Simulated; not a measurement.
## Electronic structure of MoSe$_{2}$ in real space

Input

```
crystal:
  lattice:
    - [3.1473539888, 0.0, 0.0]
    - [-1.5736769944, 2.725688509, 0.0]
    - [0.0, 0.0, 12.6073558729]
  atoms:
    - { symbol: Mo, position: [0.3333333333, 0.6666666667, 0.25] }
    - { symbol: Mo, position: [0.6666666667, 0.3333333333, 0.75] }
    - { symbol: Se, position: [0.3333333333, 0.6666666667, 0.6133208416] }
    - { symbol: Se, position: [0.6666666667, 0.3333333333, 0.1133208416] }
    - { symbol: Se, position: [0.3333333333, 0.6666666667, 0.8866791584] }
    - { symbol: Se, position: [0.6666666667, 0.3333333333, 0.3866791584] }
basis:
  ecutwfc: 420
kpoints:
  mp_grid: { grid: [15, 15, 4] }
hamiltonian:
  xc: lda
  pseudopotentials: { kind: paw, paw: { folder: soft_1 } }
  dispersion: d3bj
scf:
  occupations: { method: gaussian, width: 0.05 }
output:
  forces: true
  stress: true
  eigenvalues: true
  write_density: true
  write_potential: true
  elf: true
  volumetric_format: npy
```

Launched as:

```sh
dft run input.yaml --threads 2 --pin off --max-ram 4096MiB --backend cpu --events-out ev --progress --plain --runs-dir out
```

Below, planes, directions and counts refer to the conventional cell (a = 3.15 Å, b = 3.15 Å, c = 12.61 Å, α = 90.00°, β = 90.00°, γ = 120.00°).

Space group P6₃/mmc; not relaxed (largest force 0.6 eV/Å); computed without spin polarisation; PAW files of the earlier set (soft_1).

All numbers below come from DFT LDA+D3(BJ), scalar-relativistic, plane waves, PAW.

Core electrons are frozen (PAW), and the valence fields are smoothed inside the atomic spheres.

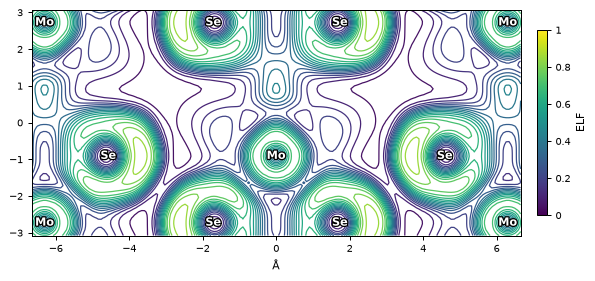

Figure 1. ELF on the (110) plane of the conventional cell.

**Read the bonding off the picture.**

- The section cuts through Mo and Se sites.
- Mo–Se (2.50 Å): the ELF is about 0.45 at the midpoint.
- The features right at Mo lie inside the PAW spheres, where the map follows smoothed inner orbitals and isn't to be read closely.

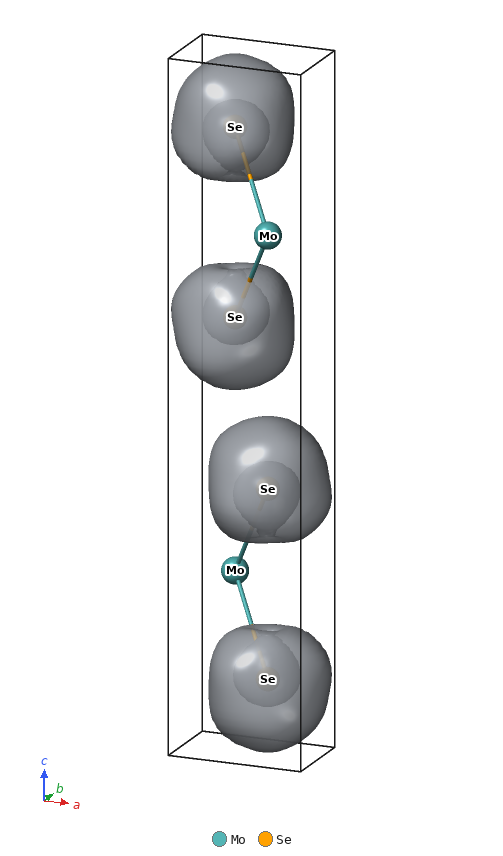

Figure 2. Isosurface of the ELF at 0.65 (grey), seen slightly off an axis. Core shells and regions of very low density are left out. Sticks mark near contacts.

**Where are the electrons localised?**

The surface consists of four regions wrapped around Se (the valence shell of each), counted in one cell of 6 atoms. Any copies at cell faces, edges or corners count once.

**Does the calculation give a band gap?**

It is gapped, with a Kohn–Sham gap of 0.67 eV on the k-point mesh, an upper bound to the gap of this method.

Run time: the LDA+D3(BJ) single point behind this (6 atoms in its input) took 34 s of wall time on 2 threads of Arm Neoverse N1, with a peak memory of 0.6 GiB. The host was shared, so the time is rough. The program was a development build.
